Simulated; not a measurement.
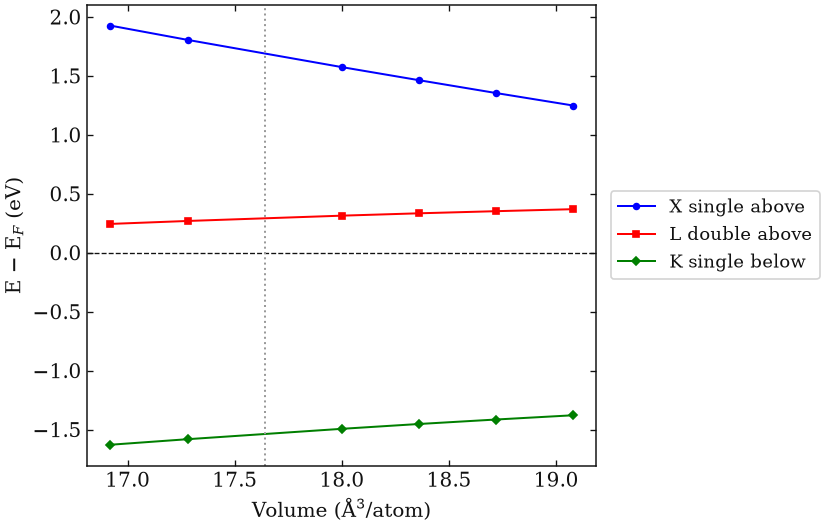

Levels at named k points against volume, from the Fermi level of each run. Each is named by its point, its degeneracy (spin aside) and its side of the Fermi level at the middle volume, where it is the nearest level on that side. One run is left out (dotted line).

System: fluorite-type AuAl₂, space group Fm-3m, 3 atoms in the primitive cell. The cell is scaled at fixed shape and fractional positions; at the middle volume, cubic a = 6.000 Å. r2SCAN, all-electron LAPW, no spin polarisation, no spin-orbit coupling, 8×8×8 k mesh, Fermi-Dirac smearing of 0.05 eV.

| volume | X single above (eV) | L double above (eV) | K single below (eV) |
| --- | --- | --- | --- |
| 16.92 Å³/atom | 1.93 | 0.24 | −1.63 |
| 17.28 Å³/atom | 1.80 | 0.27 | −1.58 |
| 18.00 Å³/atom | 1.57 | 0.31 | −1.49 |
| 18.36 Å³/atom | 1.46 | 0.33 | −1.45 |
| 18.72 Å³/atom | 1.35 | 0.35 | −1.42 |
| 19.08 Å³/atom | 1.25 | 0.37 | −1.38 |

Estimate the levels at 17.64 Å³/atom.

Fits against the logarithm of the volume give +1.69 eV for X single above, +0.29 eV for L double above and −1.54 eV for K single below. The run gives +1.69, +0.29 and −1.54 eV; the largest miss is under 0.01 eV.

Does any of these levels cross the Fermi level?

No: each stays on its side over the whole range; the nearest approach is 0.24 eV.

Spin-orbit coupling is left out, which matters for Au. The Fermi level is that of this mesh and smearing. The pressure runs from 9 to −6 GPa along the series.

Run times: 7 timed runs behind this (r2SCAN single point; inputs of 3 atoms) took 17 to 21 s of wall time each (median 19 s), on 2 threads of AMD EPYC 7571. Launch command: `dft run input.yaml --threads 2 --pin off --max-ram 6144MiB --backend cpu --events-out ev --progress --plain --runs-dir out`. The hosts were shared with other jobs. The program was a development build.
